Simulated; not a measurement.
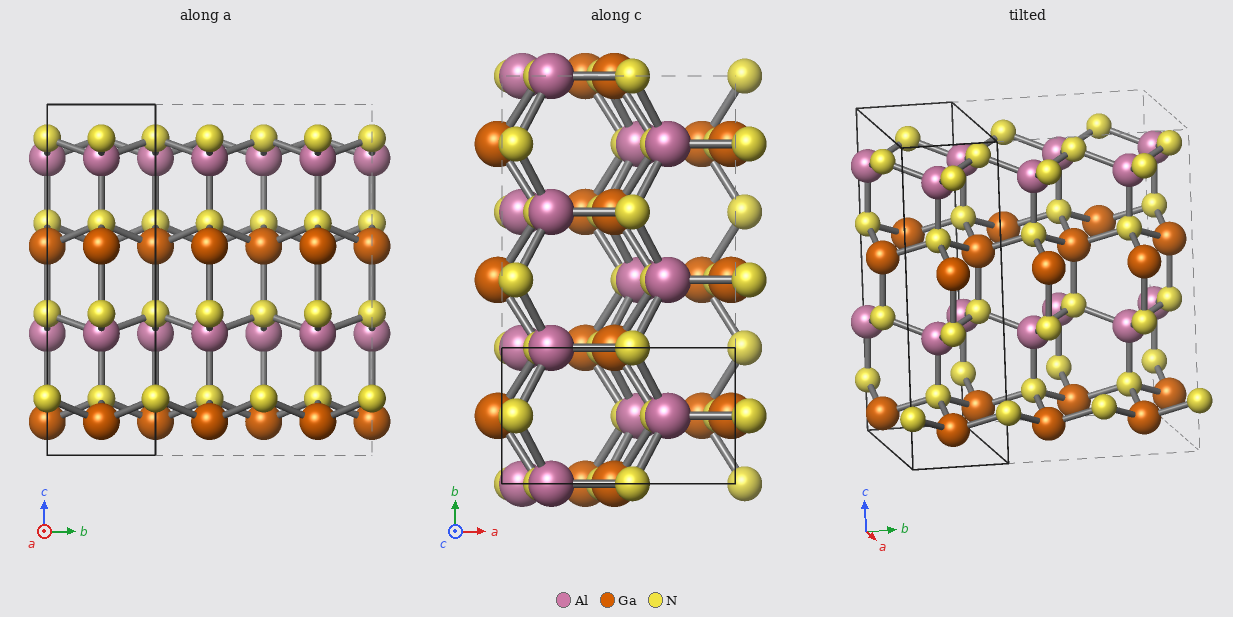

Structure drawing (ball-and-stick), viewed along the a axis, along the c axis and slightly off an axis. The drawing covers 1×3×1 cells, and the solid lines enclose one conventional unit cell.

Characterise what is shown.

Its composition is AlGaN₂. It belongs to space group Cm (No. 8) and has a base-centred monoclinic lattice. It has 16 atoms to the cell (4 Al, 4 Ga, 8 N). Al bonds to four N in a tetrahedral arrangement. About every Ga there are four N. Some metal-metal contacts may not be counted. Taking every contact within bonding distance, one finds N 4. Some metal-metal contacts may not be counted. The bonds build a three-dimensional framework.

Provenance: a structure listed in the Materials Project. The cell was then strained or its atoms displaced on purpose. An electronic-structure calculation with the program was run on it.

At this level of theory the run's own cell isn't at rest (force components up to 1.0 eV/Å), so its distances can differ from those at equilibrium, the more so the softer the solid.

The r2SCAN single point behind this (8 atoms in its input) took 20 s of wall time on 2 threads of Arm Neoverse V1, with a peak memory of 0.56 GiB. Launch command: `dft run input.yaml --threads 2 --pin off --max-ram 5120MiB --backend cpu --events-out ev --progress --plain --runs-dir out`. The host was shared, so the time is rough. The program was a development build.
